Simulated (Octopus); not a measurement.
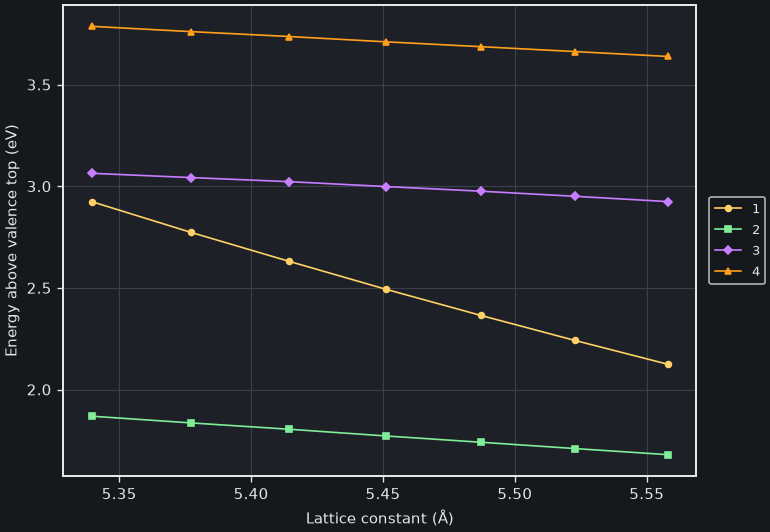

Lowest conduction level at each named k point, counted from the valence-band top at Γ. The curves are numbered.

System: rocksalt MgSe, space group Fm-3m, 2 atoms in the primitive cell. The cell is scaled uniformly. Level of theory: PBEsol, pseudodojo_pbesol (PseudoDojo 0.4, PBEsol), no spin polarisation, no spin-orbit coupling, 8×8×8 k mesh; code Octopus.

Which curve belongs to which k point: K, L, X and Γ?

Answer. 1 is Γ; 2 is X; 3 is K; 4 is L. X falls by 0.19 eV, Γ falls by 0.80 eV, K falls by 0.14 eV and L falls by 0.15 eV.

Which of these conduction levels is lowest, and does that change?

Answer. The lowest is the one at X, over the whole range, so among these points the gap stays indirect.

Spin-orbit coupling is left out, which matters for Se. LDA, GGA and most meta-GGA functionals understate gaps.

Cost: 7 timed runs behind this (PBEsol equation of state; inputs of 2 atoms) needed 4.7 to 4.9 min of wall time each (median 4.7 min), on one thread of Intel Xeon Platinum 8259CL (Skylake/Cascade Lake). The hosts were shared with other jobs, which can slow a run.
